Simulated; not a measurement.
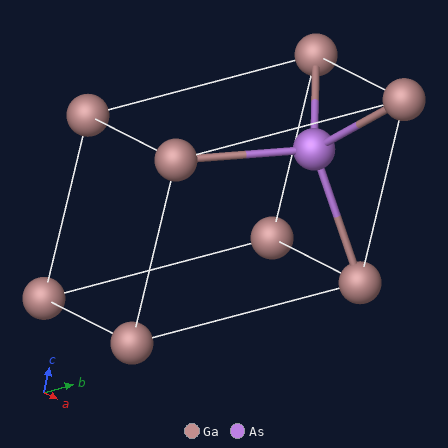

System: GaAs, space group F-43m (No. 216). The picture shows the cell.

The given structure:
```yaml
crystal:
  lattice:
    - [0.00000, 2.82685, 2.82685]
    - [2.82685, 0.00000, 2.82685]
    - [2.82685, 2.82685, 0.00000]
  atoms:
    - { symbol: Ga, position: [0.00000, 0.00000, 0.00000] }
    - { symbol: As, position: [0.75000, 0.75000, 0.75000] }
```

Computed with an electronic-structure code: biaxial strain in the xy plane and strain along z of a crystal, fractional coordinates fixed, by plane-wave density functional theory with PAW datasets, free energies less that of the undisturbed cell. Level: PBE, no spin polarisation.

- wave cutoff: 420 eV
- k mesh: 10×10×10
- occupations: Gaussian
- smearing width: 0.05 eV
- k shift: (0, 0, 0) (mesh steps)
- start: as given

Predict the map of the energy change over strain zz and strain xx = yy. The grid: strain zz −0.05, −0.025, 0, 0.025, 0.05 ; strain xx = yy −0.05, −0.025, 0, 0.025, 0.05.

At the origin a neighbouring grid point lies 9 meV/atom lower, so the given structure isn't at the minimum of this landscape. The energy change is least, −9 meV/atom, at strain zz of 0 and strain xx = yy of 0.025, and largest, 210 meV/atom, at strain zz of −0.05 and strain xx = yy of −0.05. Near the origin the softest direction lies along strain zz, turned by about 22° so that strain xx = yy takes the opposite sign; the curvature across the valley is 5.3 times that along it.

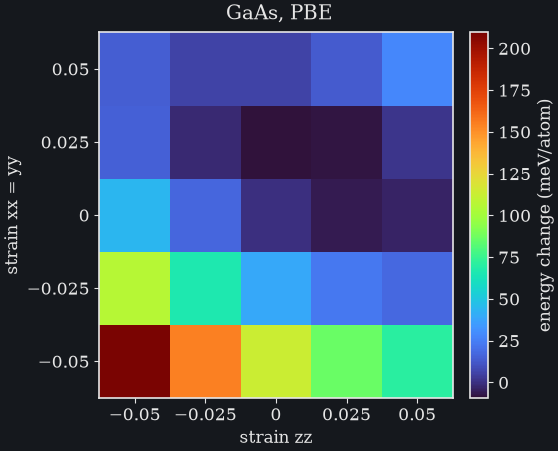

Limits of the calculation: gap closes along the scan on a mesh chosen for the insulator; reference crystal is not relaxed.

Timing: 25 of the runs behind this (PBE single point; inputs of 2 atoms) took 3.4 to 11 s of wall time each (median 7.9 s), on one thread of Arm Neoverse V1. Launch command: `dft run input.yaml --threads 1 --pin off --max-ram 2560MiB --backend cpu --events-out ev --progress --plain --runs-dir out`. The hosts were shared, so the times are rough. The program was a development build.
